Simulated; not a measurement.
Input

```
crystal:
  lattice:
    - [3.3717009293, 0.0, 0.0]
    - [-1.6858504646, 2.9199786587, 0.0]
    - [0.0, 0.0, 5.3855]
  atoms:
    - { symbol: Mn, position: [0.3333333333, 0.6666666667, 0.01096], spin: 4.0 }
    - { symbol: Mn, position: [0.6666666667, 0.3333333333, 0.51096], spin: -4.0 }
    - { symbol: O, position: [0.3333333333, 0.6666666667, 0.37547] }
    - { symbol: O, position: [0.6666666667, 0.3333333333, 0.87547] }
basis:
  ecutwfc: 420
kpoints:
  mp_grid: { grid: [12, 12, 8] }
hamiltonian:
  xc: pbe
scf:
  occupations: { method: gaussian, width: 0.1 }
  lower_state_search: "off"
output:
  forces: true
  stress: true
  eigenvalues: true
  populations: true
  write_density: true
  write_potential: true
  elf: true
  volumetric_format: npy
magnetization:
  spin_polarized: true
```

Command:

```sh
dft run input.yaml --threads 1 --pin off --max-ram 2560MiB --backend cpu --events-out ev --progress --plain --runs-dir out
```

Below, planes, directions and counts refer to the cell of the magnetic structure (a = 3.37 Å, b = 3.37 Å, c = 5.39 Å, α = 90.00°, β = 90.00°, γ = 120.00°).

Space group P6₃mc (the run itself found P3m1); spin-polarised.

These are results of DFT PBE, scalar-relativistic, plane waves, PAW, not measurements.

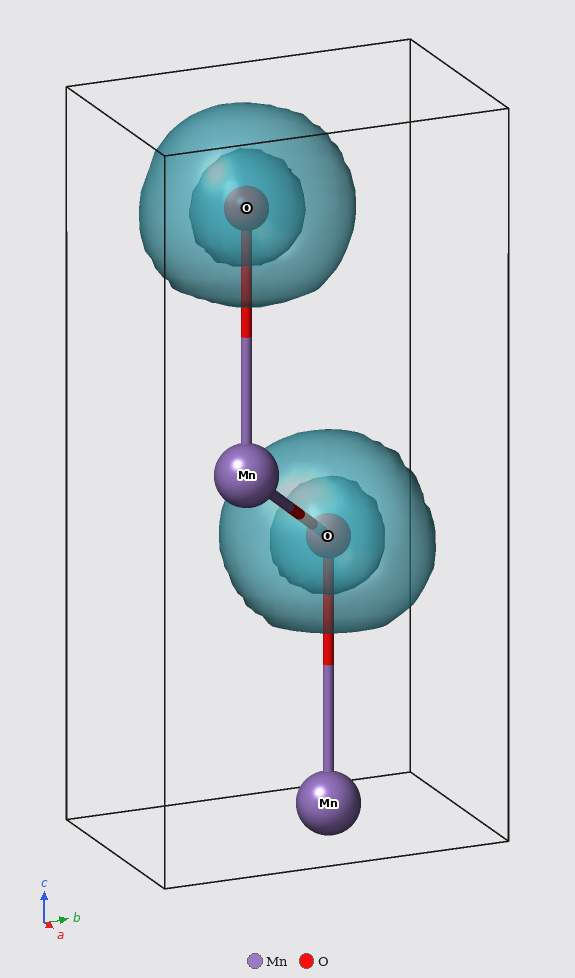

MnO. Isosurface of the ELF at 0.75 (cyan), seen slightly off an axis. Only the valence region is drawn (cores and ρ < 0.01 e/Å³ removed). Sticks mark near contacts.

Core electrons are frozen (PAW), and the valence fields are smoothed inside the atomic spheres.

Question: Describe the localisation domains.

Answer: The ELF exceeds this value in two regions wrapped around O (the valence shell of each), counted in one cell of 4 atoms. Regions shared between cells count once. Along the contacts the grid gives the following. Mn–O (1.96 Å): the ELF peaks at about 0.85 in the valence shell of O, 0.6 Å from its nucleus, and is about 0.20 at the midpoint (no shared electron pair shows on this line). Mn–O (2.08 Å): the ELF peaks at about 0.85 in the valence shell of O, 0.6 Å from its nucleus, and is about 0.15 at the midpoint; no localised pair shows between them.

Question: Does the calculation make it a metal, or give it a gap?

Answer: It has no gap at the Fermi level in this calculation; for some compounds with open d or f shells that is a failure of the functional, or of the magnetic order tried, and not a property.

Cost: a run of the PBE single point behind this (4 atoms in its input) took 70 s (wall time) on one thread of Arm Neoverse V1, with a peak memory of 0.6 GiB. The host was shared, so the time is rough. The program was a development build.
